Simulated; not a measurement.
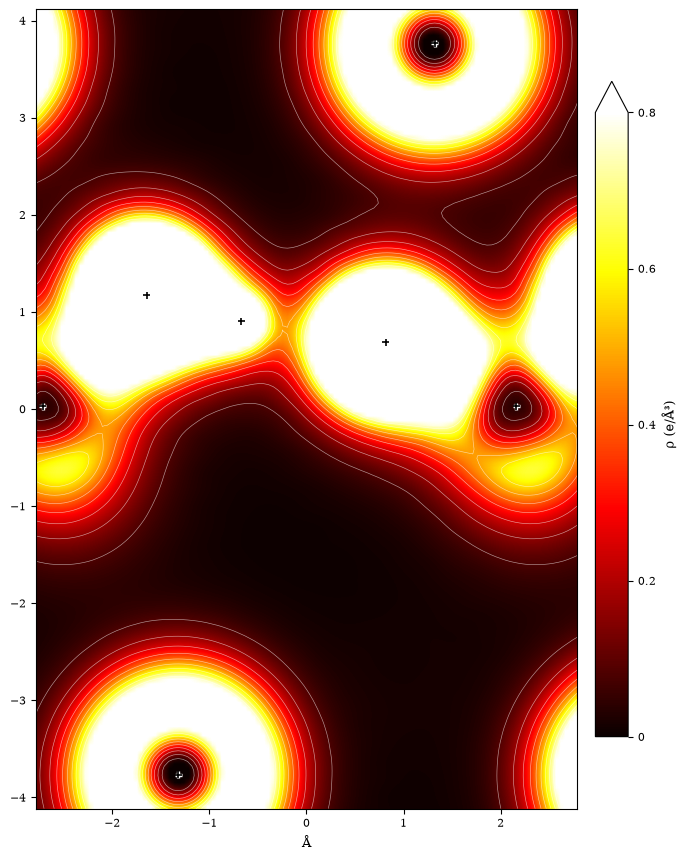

The valence electron density on a plane through atoms (crosses mark nuclei in the plane).

Computed with DFT, PBE, plane-wave PAW, default files, with spin-orbit coupling.

Candidates:
A. NaVCdO4, a = 6.22 Å, b = 9.52 Å, c = 6.87 Å, α = 90.00°, β = 90.00°, γ = 90.00°. Space group Cmcm; a structure from a database of computed crystals, not necessarily the ambient phase; not relaxed (largest force 0.8 eV/Å); computed pressure about −3 GPa in this cell.
B. CsPH2O4, a = 4.88 Å, b = 6.26 Å, c = 7.86 Å, α = 90.00°, β = 106.54°, γ = 90.00°. Space group P2₁; a structure from a database of computed crystals, not necessarily the ambient phase; not relaxed (largest force 0.9 eV/Å); computed pressure about 5 GPa in this cell.

### Which system is this?

Candidate B: CsPH2O4 on the (010) plane of the conventional cell, which holds Cs, H, P and O. O–H (1.01 Å): ρ at the midpoint is about 3.6 e/Å³. P–O (1.50 Å): ρ is about 1.9 e/Å³ halfway.

Of two timed runs behind this (inputs of 14 to 16 atoms), the shorter needed 2.2 min of wall time and the longer 4.7 min, on one thread of AMD EPYC 7R13 (Zen 3). The hosts were shared, so the times are rough. The program was a development build.
